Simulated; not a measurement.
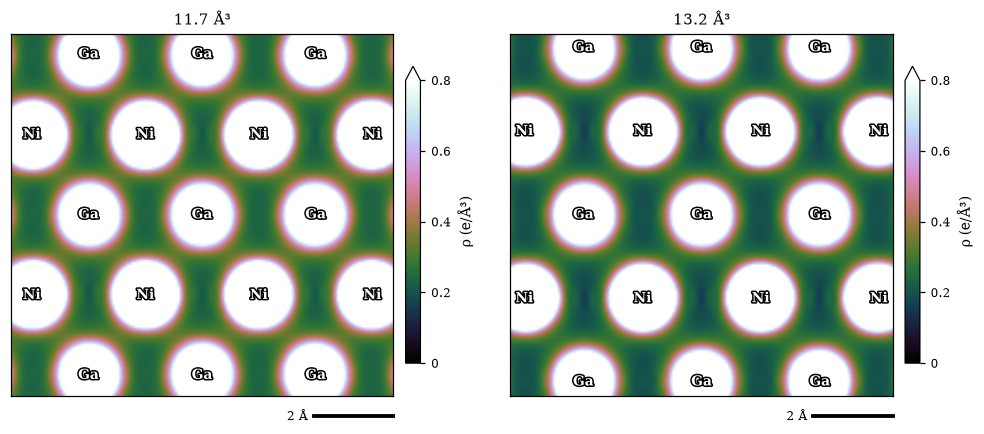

GaNi. The valence electron density of cells scaled evenly to different volumes (given per atom above each panel), on the (101̄) plane of each (indices in the axes of the cell below), at one length scale and on one colour scale.

Computed without spin polarisation.

Theory: DFT PBE, scalar-relativistic, plane waves, PAW.

The largest cell:

```
Ga Ni
1.0
     2.97533    0.00000    0.00000
     0.00000    2.97533    0.00000
     0.00000    0.00000    2.97533
Ga Ni
1 1
Direct
  0.00000 0.00000 0.00000
  0.50000 0.50000 0.50000
```

| volume (Å³/atom) | Ga–Ni contact in the plane (Å) | ρ at its midpoint (e/Å³) | pressure (GPa) | 
| --- | --- | --- | --- |
| 11.68 | 2.476 | 0.333 | 11.0 | 
| 12.42 | 2.527 | ? | ? | 
| 13.17 | 2.577 | 0.280 | −7.7 | 

> Estimate the missing row, and compare with the calculation.

Over the known rows ln ρ falls by 1.72 per Å of Ga–Ni distance (the line through the two), which gives 0.305 e/Å³ at 2.527 Å; the calculation gives 0.305 e/Å³. For the pressure, a straight line in volume between the neighbouring rows gives 1.7 GPa; the calculation gives 0.0, lower because pressure rises ever faster on compression.

Wall time of the runs with 2 atoms in the input: PBE single point (2 runs), 3.5 to 3.9 s each on one thread (processor not recorded); PBE cell relaxation, 18 s on one thread of Arm Neoverse V1. This isn't a like-for-like benchmark. Some hosts were shared, so the times are rough. The program was a development build.
